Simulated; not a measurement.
Consider TaNi3.

Input file:

```
crystal:
  lattice:
    - [0.0, 2.5847197457, 3.7532939297]
    - [2.5798986804, 0.0, 3.7532939297]
    - [2.5798986804, 2.5847197457, 0.0]
  atoms:
    - { symbol: Ta, position: [0.0, 0.0, 0.0] }
    - { symbol: Ni, position: [0.75, 0.75, 0.75], spin: 1.0 }
    - { symbol: Ni, position: [0.25, 0.25, 0.25], spin: 1.0 }
    - { symbol: Ni, position: [0.5, 0.5, 0.5], spin: 1.0 }
hamiltonian:
  xc: pbesol
  pseudopotentials: { kind: paw }
magnetization:
  spin_polarized: true
kpoints:
  mp_grid: { grid: [8, 8, 8] }
scf:
  occupations: { method: fermi_dirac, width: 0.05 }
output:
  forces: true
  stress: true
  eigenvalues: true
  write_density: true
  write_potential: true
  elf: true
  volumetric_format: npy
```

Launched as:

```sh
dft run input.yaml --threads 2 --pin off --max-ram 5632MiB --backend cpu --events-out ev --progress --plain --runs-dir out
```

Below, planes, directions and counts refer to the standardised cell (a = 3.65 Å, b = 3.65 Å, c = 7.51 Å, α = 90.00°, β = 90.00°, γ = 90.11°).

Space group Fmmm; a structure from a database of computed crystals, not necessarily the ambient phase; computed pressure about −11 GPa in this cell; the program warned that a starting moment wasn't kept; spin-polarised, but the moments vanished.

These are results of Kohn-Sham DFT of a periodic cell, PBEsol, built-in PAW, not measurements.

> Predict the valence pseudo-density and electron localisation function between the atoms.

Ta–Ni (2.58 Å): the density is about 0.34 e/Å³ at the midpoint; the ELF is about 0.25 at the midpoint: no shared electron pair shows on this line.
Ni–Ni (2.58 Å): ρ at the midpoint is about 0.28 e/Å³; the ELF is about 0.30 at the midpoint; no localised pair shows between them.

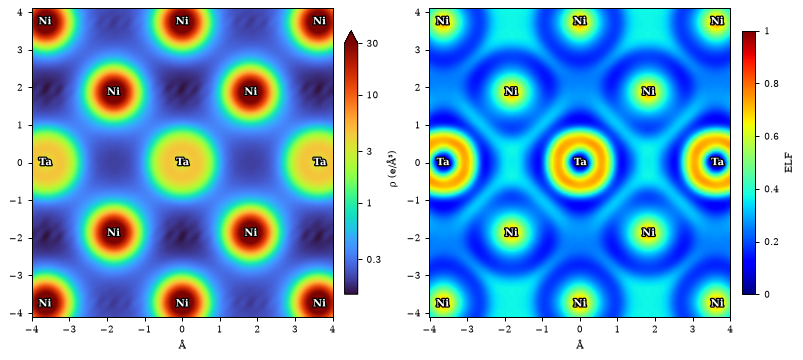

Computed valence pseudo-density and electron localisation function on the (100) plane of the standardised cell, in this order. 

The density is the valence pseudo-density of a PAW calculation; it isn't the true density close to the nuclei.
